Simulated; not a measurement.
## Two runs on Cu3Sn

System: Cu3Sn (Pmmn, 8 atoms in the cell).
Method of run A: DFT PBEsol, scalar-relativistic, plane waves, PAW, no spin polarisation.

The structure derives from an entry of the Crystallography Open Database. Text and figures count atoms from 1; the logs count them from 0 in places.

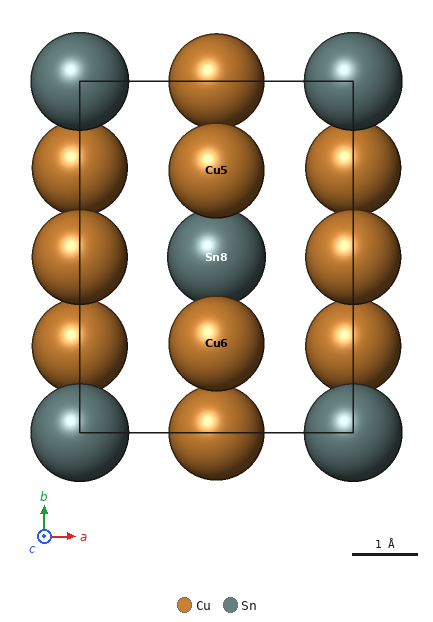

Fig. 1: The structure as given in the input (spheres-only view of the cell of the calculation, along the c axis; atoms are numbered from 1 in the order of the input). An atom can appear more than once, as a periodic image.

**Input file, run A**
```yaml
crystal:
  lattice:
    - [4.2374491186, 0.0, 0.0]
    - [0.0, 5.443987581, 0.0]
    - [0.0, 0.0, 4.7978905462]
  atoms:
    - { symbol: Cu, position: [0.5, 0.0, 0.2957914502] }
    - { symbol: Cu, position: [0.0, 0.5, 0.7042085498] }
    - { symbol: Cu, position: [0.0, 0.2461964951, 0.1537894969] }
    - { symbol: Cu, position: [0.0, 0.7538035049, 0.1537894969] }
    - { symbol: Cu, position: [0.5, 0.7461964951, 0.8462105031] }
    - { symbol: Cu, position: [0.5, 0.2538035049, 0.8462105031] }
    - { symbol: Sn, position: [0.0, 0.0, 0.6540621863] }
    - { symbol: Sn, position: [0.5, 0.5, 0.3459378137] }
basis:
  ecutwfc: 420
kpoints:
  mp_grid: { grid: [8, 6, 8] }
hamiltonian:
  xc: pbesol
scf:
  occupations: { method: gaussian, width: 0.15 }
output:
  forces: true
  stress: true
  eigenvalues: true
  write_density: true
  write_potential: true
  elf: true
  volumetric_format: npy
```

Command:
```bash
dft run input.yaml --threads 2 --pin off --max-ram 5120MiB --backend cpu --events-out ev --progress --plain --runs-dir out
```

Hardware: 2 threads of AMD EPYC (Zen 5), 64 GiB of memory available, shared host.

**Output, shortened to warnings, some set-up lines, iterations and results (run A)**
```
Basis set: ecut = 420 eV, 2149 PW (Γ), exchange–correlation on 60×80×72 points (8 copies of the dense FFT grid, shifted against one another)
Symmetry: 8 space group operations
k-points: 100 of 384
Initial density: superposition of atomic densities (neutral atoms: chi_scale 0, normalization atom), corrected by the library's trained network
[...]
SCF iter   1: F=—  HF=-51432.337620 eV  |F-HF|=—  |Δ(HF+E_count)|=         —  Δρ=1.59e-2  dr2=1.54e-1  ethr=1.77e-3  ⟨swp⟩=5.1  Hψ=30283  notcnv=0  defer=264
SCF iter   2: F=—  HF=-51432.306502 eV  |F-HF|=—  |Δ(HF+E_count)|=   3.11e-2  Δρ=2.19e-3  dr2=4.00e-3  ethr=1.08e-4  ⟨swp⟩=2.0  Hψ=13699  notcnv=0  defer=430
SCF iter   3: F=—  HF=-51432.304593 eV  |F-HF|=—  |Δ(HF+E_count)|=   1.91e-3  Δρ=2.01e-3  dr2=3.67e-3  ethr=2.82e-6  ⟨swp⟩=2.8  Hψ=15386  notcnv=0  defer=430
SCF iter   4: F=—  HF=-51432.303480 eV  |F-HF|=—  |Δ(HF+E_count)|=   1.11e-3  Δρ=2.73e-4  dr2=1.53e-4  ethr=2.59e-6  ⟨swp⟩=2.6  Hψ=11991  notcnv=0  defer=430
SCF iter   5: F=—  HF=-51432.303533 eV  |F-HF|=—  |Δ(HF+E_count)|=   5.32e-5  Δρ=1.22e-4  dr2=2.90e-5  ethr=1.07e-7  ⟨swp⟩=2.0  Hψ=11326  notcnv=0  defer=430
SCF iter   6: F=—  HF=-51432.303527 eV  |F-HF|=—  |Δ(HF+E_count)|=   5.91e-6  Δρ=7.81e-5  dr2=5.99e-6  ethr=2.04e-8  ⟨swp⟩=2.0  Hψ=12512  notcnv=0  defer=430
SCF iter   7: F=—  HF=-51432.303527 eV  |F-HF|=—  |Δ(HF+E_count)|=   3.42e-7  Δρ=4.96e-5  dr2=1.84e-6  ethr=4.22e-9  ⟨swp⟩=2.3  Hψ=14174  notcnv=0  defer=430
SCF iter   8: F=-51432.303526 eV  HF=-51432.303527 eV  |F-HF|=7.69e-8  |Δ(HF+E_count)|=   4.24e-7  Δρ=9.74e-6  dr2=9.64e-8  ethr=7.04e-11  ⟨swp⟩=12.2  Hψ=70626  notcnv=0
SCF 1 converged in 8 iterations: F = -51432.303526 eV  dr2 = 9.64e-8
SCF converged after 8 iterations
Free energy (F): -51432.303526 eV
Harris-Foulkes:  -51432.303527 eV  (|F-HF|=7.69e-8)
Internal energy: -51432.278824 eV  (E = F + TS)
E sigma→0 (E₀):  -51432.291175 eV
Entropy (-TS):   -0.024703 eV (-3.088 meV/atom)
Fermi energy:    16.611497 eV
--- Per-component energies (eV) ---
  E_band       = -2227.428977
  E_kinetic    = 2183.059525
  E_local      = -27373.988185  (includes V_loc(G=0)·N_el)
  E_nonlocal   = 2304.111747
  E_hartree    = 12493.613949
  E_xc         = -1293.242386
  E_vxc        = -887.690145  (∫ρ·V_xc dr)
  E_paw        = -17907.588196  (= ΣΔE_a)
  E_vpaw       = -3440.162351  (= ΣTr[D̂ρ^β])
  E_aug_tail   = 0.001437  (compensation charges beyond the density's cutoff)
  E_ewald      = -21840.053608
  E_core_change = 1.806893  (= ΣΔE_core)
  E_smearing   = -0.024703  (= −TS)
  E_closure    = 0.000000  (closes the sum)
  Σ components = -51432.303526   (vs F -51432.303526, Δ=0.00e0)
--- Forces (eV/Å), atoms counted from 1 ---
  atom   1  Cu    -0.00000000     0.00000000     0.01373841
  atom   2  Cu     0.00000000    -0.00000000    -0.01373841
  atom   3  Cu    -0.00000000     0.00853709    -0.00441344
  atom   4  Cu    -0.00000000    -0.00853709    -0.00441344
  atom   5  Cu    -0.00000000     0.00853709     0.00441344
  atom   6  Cu     0.00000000    -0.00853709     0.00441344
  atom   7  Sn     0.00000000    -0.00000000     0.03808540
  atom   8  Sn    -0.00000000     0.00000000    -0.03808540
  max |Σ_I F_I| component: 3.04e-18 eV/Å
--- Stress (GPa, compression-positive) ---
        0.539731      -0.000000       0.000000
       -0.000000      -0.950630      -0.000000
        0.000000      -0.000000       0.290783
  P = ⅓ Tr σ = -0.0400 GPa (-0.400 kbar)
```

The input of run B differs as follows (lines with − go, lines with + come):
```diff
+  hubbard: { sites: [{ species: Cu, l: d, u_eff: 6.0 }], double_counting: fll }
-  write_density: true
-  write_potential: true
-  elf: true
-  volumetric_format: npy
```

Predict how the results change.

The total energies belong to different models, so their difference says nothing on which is more stable or more accurate. The pressure goes from −0.04 to 2.24 GPa. The largest force goes from 0.038 to 0.066 eV/Å. The SCF takes 11 iterations against 8. The two runs start from different initial densities, which also moves the count.

**Output, shortened to warnings, some set-up lines, iterations and results (run B)**
```
Basis set: ecut = 420 eV, 2149 PW (Γ), exchange–correlation on 60×80×72 points (8 copies of the dense FFT grid, shifted against one another)
Symmetry: 8 space group operations
k-points: 100 of 384
Initial density: superposition of atomic densities (chi_scale 0.1, normalization cell, long waves of neutral atoms under a Hubbard term (reshape's long-wave potential 0.00 eV rms, cloud 2.71 Å wide))
[...]
SCF iter   1: F=—  HF=-51431.969086 eV  |F-HF|=—  |Δ(HF+E_count)|=         —  Δρ=1.38e-1  dr2=1.35e1  ethr=3.10e-3  ⟨swp⟩=5.2  Hψ=29607  notcnv=0  defer=273
SCF iter   2: F=—  HF=-51430.255290 eV  |F-HF|=—  |Δ(HF+E_count)|=    1.71e0  Δρ=4.22e-2  dr2=7.37e-1  ethr=3.10e-3  ⟨swp⟩=2.6  Hψ=17909  notcnv=0  defer=795
SCF iter   3: F=—  HF=-51429.325335 eV  |F-HF|=—  |Δ(HF+E_count)|=   9.30e-1  Δρ=3.20e-2  dr2=9.55e-1  ethr=5.19e-4  ⟨swp⟩=2.0  Hψ=17688  notcnv=0  defer=812
SCF iter   4: F=—  HF=-51429.082035 eV  |F-HF|=—  |Δ(HF+E_count)|=   2.43e-1  Δρ=9.64e-3  dr2=1.00e-1  ethr=5.19e-4  ⟨swp⟩=2.0  Hψ=11727  notcnv=0  defer=812
SCF iter   5: F=—  HF=-51429.075146 eV  |F-HF|=—  |Δ(HF+E_count)|=   6.89e-3  Δρ=2.95e-3  dr2=7.44e-3  ethr=7.07e-5  ⟨swp⟩=2.0  Hψ=12856  notcnv=0  defer=799
SCF iter   6: F=—  HF=-51429.073827 eV  |F-HF|=—  |Δ(HF+E_count)|=   1.32e-3  Δρ=2.05e-3  dr2=3.48e-3  ethr=5.24e-6  ⟨swp⟩=2.0  Hψ=14500  notcnv=0  defer=799
SCF iter   7: F=—  HF=-51429.072860 eV  |F-HF|=—  |Δ(HF+E_count)|=   9.66e-4  Δρ=6.72e-4  dr2=6.05e-4  ethr=2.45e-6  ⟨swp⟩=2.0  Hψ=11400  notcnv=0  defer=799
SCF iter   8: F=—  HF=-51429.072818 eV  |F-HF|=—  |Δ(HF+E_count)|=   4.24e-5  Δρ=1.88e-4  dr2=5.68e-5  ethr=4.26e-7  ⟨swp⟩=2.0  Hψ=11361  notcnv=0  defer=799
SCF iter   9: F=—  HF=-51429.072808 eV  |F-HF|=—  |Δ(HF+E_count)|=   9.39e-6  Δρ=5.40e-5  dr2=5.46e-6  ethr=4.00e-8  ⟨swp⟩=2.0  Hψ=11488  notcnv=0  defer=799
SCF iter  10: F=—  HF=-51429.072807 eV  |F-HF|=—  |Δ(HF+E_count)|=   1.02e-6  Δρ=1.07e-5  dr2=2.35e-7  ethr=3.84e-9  ⟨swp⟩=2.1  Hψ=11163  notcnv=0  defer=799
SCF iter  11: F=-51429.072807 eV  HF=-51429.072807 eV  |F-HF|=1.05e-8  |Δ(HF+E_count)|=   5.31e-8  Δρ=2.45e-6  dr2=6.71e-9  ethr=7.04e-11  ⟨swp⟩=9.7  Hψ=39445  notcnv=0
SCF 1 converged in 11 iterations: F = -51429.072807 eV  dr2 = 6.71e-9
SCF converged after 11 iterations
Free energy (F): -51429.072807 eV
Harris-Foulkes:  -51429.072807 eV  (|F-HF|=1.05e-8)
Internal energy: -51429.052596 eV  (E = F + TS)
E sigma→0 (E₀):  -51429.062702 eV
Entropy (-TS):   -0.020211 eV (-2.526 meV/atom)
Fermi energy:    16.275573 eV
--- Per-component energies (eV) ---
  E_band       = -2334.741540
  E_kinetic    = 2191.466147
  E_local      = -27482.922275  (includes V_loc(G=0)·N_el)
  E_nonlocal   = 2344.810715
  E_hartree    = 12586.153879
  E_xc         = -1290.999754
  E_vxc        = -884.694186  (∫ρ·V_xc dr)
  E_hubbard    = 2.576903  (on-site DFT+U / exact-exchange correction)
  E_vhub       = -172.229224  (the Hubbard potential's part of the band-sum identity)
  E_paw        = -17941.892938  (= ΣΔE_a)
  E_vpaw       = -3503.475537  (= ΣTr[D̂ρ^β])
  E_aug_tail   = 0.001443  (compensation charges beyond the density's cutoff)
  E_ewald      = -21840.053608
  E_core_change = 1.806893  (= ΣΔE_core)
  E_smearing   = -0.020211  (= −TS)
  E_closure    = 0.000000  (closes the sum)
  Σ components = -51429.072807   (vs F -51429.072807, Δ=0.00e0)
--- Forces (eV/Å), atoms counted from 1 ---
  atom   1  Cu    -0.00000000     0.00000000     0.01262375
  atom   2  Cu     0.00000000    -0.00000000    -0.01262375
  atom   3  Cu    -0.00000000    -0.00636551    -0.02367801
  atom   4  Cu    -0.00000000     0.00636551    -0.02367801
  atom   5  Cu    -0.00000000    -0.00636551     0.02367801
  atom   6  Cu     0.00000000     0.00636551     0.02367801
  atom   7  Sn     0.00000000    -0.00000000     0.06631291
  atom   8  Sn    -0.00000000     0.00000000    -0.06631291
  max |Σ_I F_I| component: 9.97e-18 eV/Å
--- Stress (GPa, compression-positive) ---
        3.325630      -0.000000       0.000000
       -0.000000       1.403263      -0.000000
        0.000000      -0.000000       1.993832
  P = ⅓ Tr σ = 2.2409 GPa (22.409 kbar)
Occupation matrices written to [file]
```

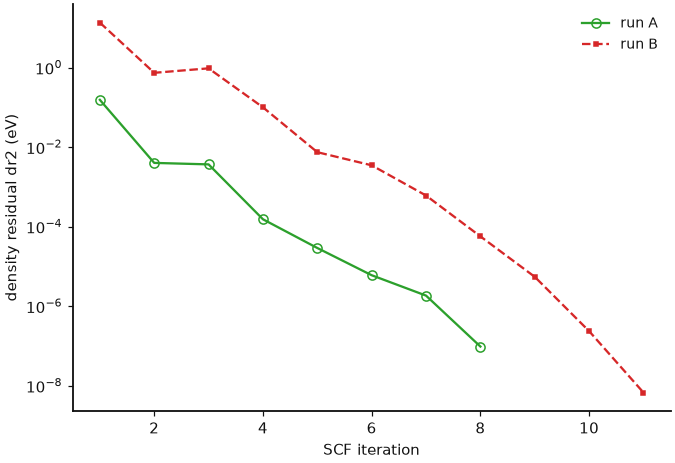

Fig. 2: Convergence of the two runs: density residual dr2 against the SCF iteration. Run A takes 8 iterations in all, and run B takes 11.

**The two runs side by side**

| quantity | run A | run B |
| --- | --- | --- |
| outcome | converged | converged |
| free energy per atom (eV) | −6429.0379 | −6428.6341 |
| energy per atom, smearing taken to zero (eV) | −6429.0364 | −6428.6328 |
| gap on the mesh (eV) | 0.00 | 0.00 |
| pressure (GPa) | −0.04 | 2.24 |
| largest force (eV/Å) | 0.038 | 0.066 |
| SCF iterations | 8 | 11 |
| irreducible k-points | 100 | 100 |
| plane waves at Γ | 2149 | 2149 |
| wall time (shared host) | 16 s | 15 s |
